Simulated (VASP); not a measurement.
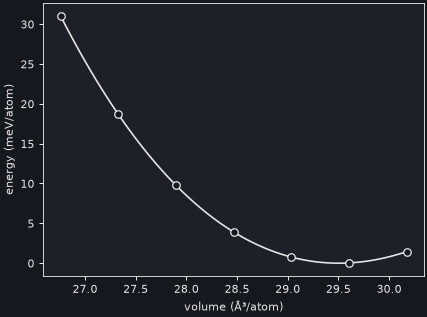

Plotted: energy against volume for CaTl, space group Pm-3m (No. 221).

Structure:
```
Tl Ca
1.0
     3.84700    0.00000    0.00000
     0.00000    3.84700    0.00000
     0.00000    0.00000    3.84700
Tl Ca
1 1
Cartesian
  1.9235 1.9235 1.9235
  0.0000 0.0000 0.0000
```

How it was computed, with VASP 6.6.1: plane-wave DFT, no spin polarisation; energies at scaled volumes of the given cell, shape and fractions fixed, counted from the fit's minimum, third-order Birch-Murnaghan fit. Level: PBE.

k mesh 7×7×7; occupations Fermi–Dirac; smearing width 0.05 eV; potentials VASP PAW PBE potentials, recommended; wave cutoff 520 eV.

This calculation gives: equilibrium volume 29.50 Å³/atom and bulk modulus 32.0 GPa.

Now Tl is replaced by Pd on all its sites, which gives CaPd in the same structure. The second calculation uses k mesh 8×8×8. Predict the effect.

The equilibrium volume falls from 29.50 to 22.29 Å³/atom (−24 %) and the bulk modulus rises from 32.0 to 55.2 GPa (+73 %).

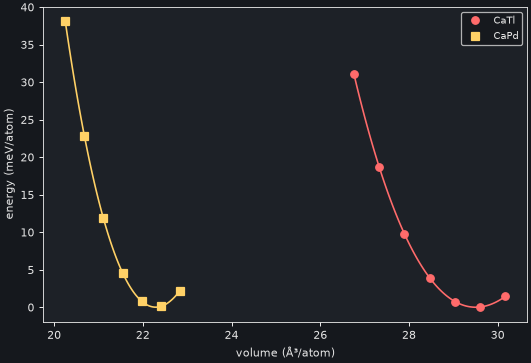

The two results together.

For CaTl, limits of the calculation: spin-orbit coupling left out, heavy elements.

V0 and the bulk modulus come from third-order Birch–Murnaghan fits.

Wall time of the runs with 2 atoms in the input: PBE single point (2 runs), 12 to 40 s each; PBE equation of state (13 runs), 9.2 s to 3.7 min each. They ran on one MPI rank of AMD EPYC 7R13 (Zen 3) or Intel Xeon Platinum 8559C (Emerald Rapids). Launch command: `mpirun -np 1 vasp_std > vasp.out`. Each time covers all that its run computed. The hosts were shared with other jobs, which can slow a run.
